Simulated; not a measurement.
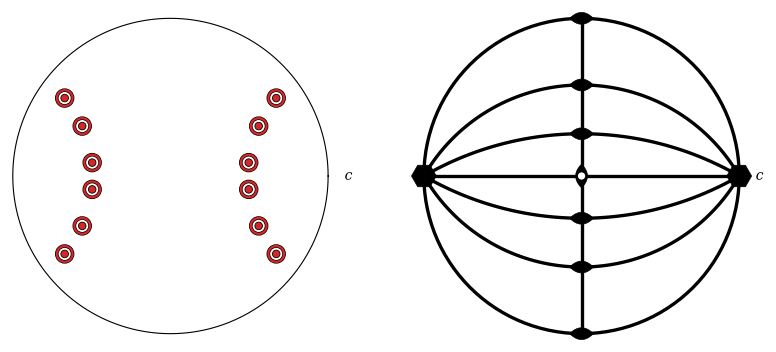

Stereographic projection: filled dots lie in the upper hemisphere, open rings in the lower; heavy lines are mirror planes (a heavy rim: a mirror in the plane of the page); lens, triangle, square and hexagon are 2-, 3-, 4- and 6-fold axes, a lens in an open square is −4, a triangle in an open hexagon −6; thin dashed diameters join the ends of axes that lie in the page; a small open circle marks inversion. The a axis points at the viewer. Left: one general form; right: the symmetry elements. Computed from the symmetry operations of a computed or model structure of composition Ti2GeC.

Identify the point group and its elements.

6/mmm (D6h), order 24, hexagonal system: one sixfold axis, six twofold axes, seven mirror planes, an inversion centre.

Which physical properties does it allow?

It is centrosymmetric, so neither piezoelectric nor pyroelectric; it is not chiral.

Run time: the PBE cell relaxation behind this (8 atoms in its input) needed 97 s (wall time) on 2 threads (processor not recorded). The program was a development build.
